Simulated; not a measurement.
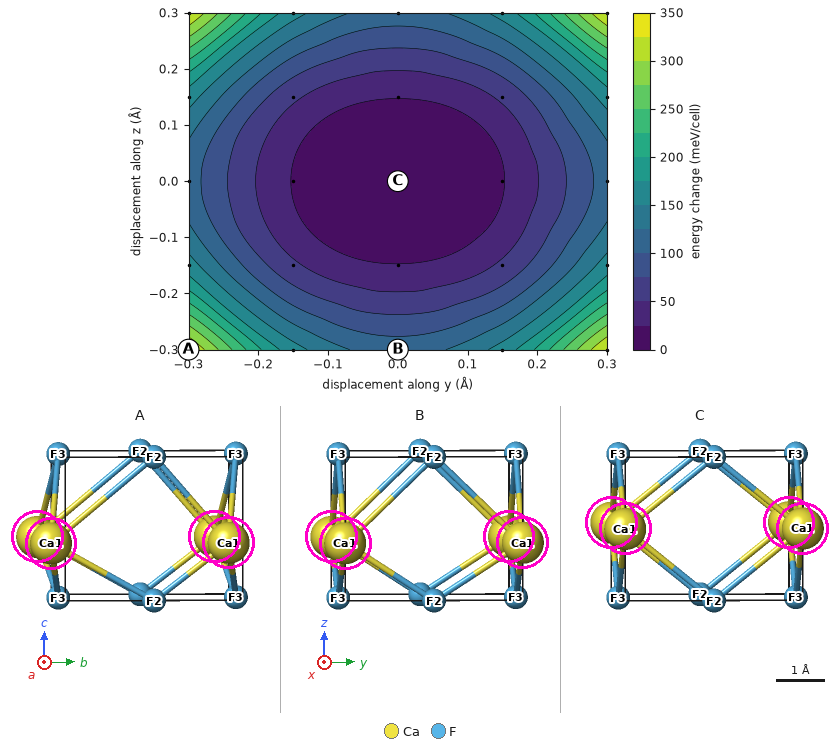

A scan of crystalline CaF2 (P4/mmm): Ca1 (one in each cell of 3 atoms) is moved over the plane of the Cartesian directions y and z, all else fixed. The map is interpolated between the computed points (dots). The lettered frames are marked on it. The picture is a ball-and-stick view of the cell of the calculation, seen nearly along the normal of the scanned plane. The ringed atoms are those of the scanned coordinates.

The calculation used DFT PBEsol, scalar-relativistic, plane waves, PAW. Set-up: plane-wave cutoff 420 eV; k-point mesh 6 × 6 × 8; occupations gaussian; smearing width 0.05 eV; no spin polarisation. Energies (free energies at the smearing named) are counted from the cell as listed in its source, which wasn't relaxed.

> Where is the lowest point of the map, and what else does it tell?

In pairs of (displacement along y (Å); displacement along z (Å)): the lowest computed point lies at (0.00, 0.00) (0 meV/cell), the highest at (−0.30, −0.30), (0.30, 0.30), (0.30, −0.30), (−0.30, 0.30) (327 meV/cell).  Over the ranges scanned the energy rises by about as much along both axes. The frames lie at A (−0.30, −0.30): 327 meV/cell, B (0.00, −0.30): 114 meV/cell, C (0.00, 0.00): 0 meV/cell.

Time and hardware: 9 of the runs behind this (PBEsol single point; inputs of 3 atoms) needed 3.4 to 10 s of wall time each (median 9.2 s), on one thread (processor not recorded). Launch command: `dft run input.yaml --threads 1 --pin off --max-ram 1228MiB --backend cpu --events-out ev --progress --plain --runs-dir out`. The program was a development build.
